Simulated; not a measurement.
The calculation's input:

```
crystal:
  lattice:
    - [4.3078587094, 0.0, 0.0]
    - [-2.1539293547, 3.7307150782, 0.0]
    - [0.0, 0.0, 4.80054429]
  atoms:
    - { symbol: Sr, position: [0.0, 0.0, 0.0] }
    - { symbol: Ga, position: [0.33333333, 0.66666667, 0.5] }
    - { symbol: Ga, position: [0.66666667, 0.33333333, 0.5] }
basis:
  ecutwfc: 420
kpoints:
  mp_grid: { grid: [12, 12, 10] }
hamiltonian:
  xc: pbe
scf:
  occupations: { method: gaussian, width: 0.1 }
output:
  forces: true
  stress: true
  eigenvalues: true
  write_density: true
  write_potential: true
  elf: true
  volumetric_format: npy
relax:
  adjacent_minimum: "off"
  f_tol: 0.01
  max_steps: 80
  cell: { stress_tol: 0.05 }
```

Command:

```sh
dft run input.yaml --threads 1 --pin off --max-ram 2560MiB --backend cpu --events-out ev --progress --plain --runs-dir out
```

Below, planes, directions and counts refer to the conventional cell (a = 4.37 Å, b = 4.37 Å, c = 4.79 Å, α = 90.00°, β = 90.00°, γ = 120.00°).

The fields are those of the run's last geometry, not of the input's.

Space group P6/mmm; a structure from a database of computed crystals, not necessarily the ambient phase; started from the database_191 prototype, which need not be the ambient phase.

The calculation used an electronic-structure code, DFT PBE, scalar-relativistic, plane waves, PAW.

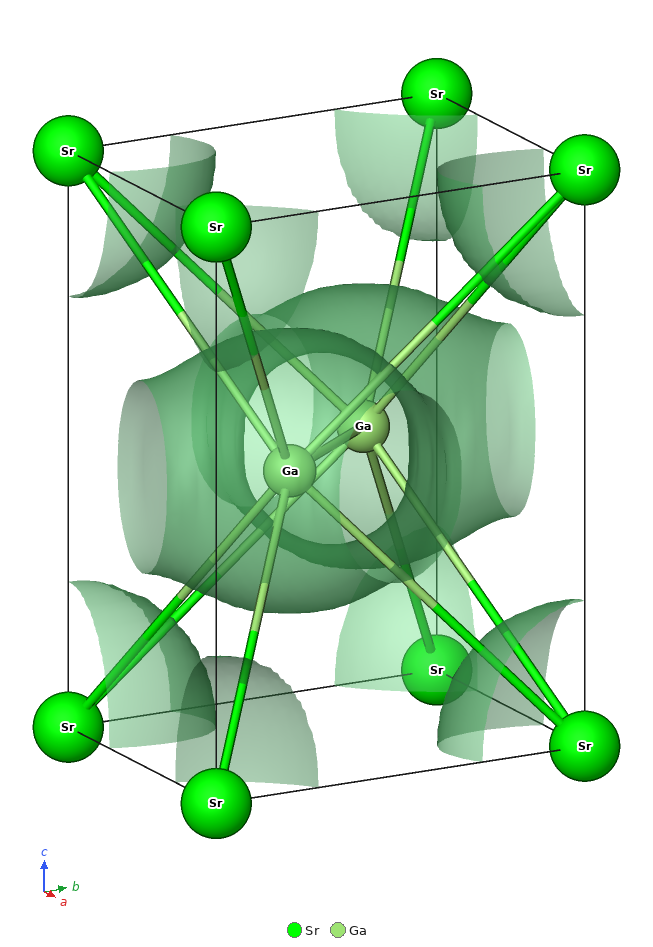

SrGa₂. Isosurface of the valence charge density (pseudo) at 0.2 e/Å³ (green), seen slightly off an axis. Sticks mark near contacts.

Core electrons are frozen (PAW), and the valence fields are smoothed inside the atomic spheres.

Which contacts does the surface bridge?

At this value the density is joined into sheets; it holds about 85 % of the electrons treated as valence (semicore included). It bridges the sampled Ga–Ga (2.52 Å) contacts, where the density stays above the isovalue. It is pinched off along the sampled Sr–Ga (3.48 Å) contacts. On the grid the lowest density along these lines, outside the cores, is 0.36 e/Å³ (Ga–Ga, 2.52 Å) and 0.08 e/Å³ (Sr–Ga, 3.48 Å).

Timing: the PBE cell relaxation behind this (3 atoms in its input) took 57 s on one thread of Arm Neoverse V1, with a peak memory of 0.45 GiB. The host was shared, so the time is rough. The program was a development build.
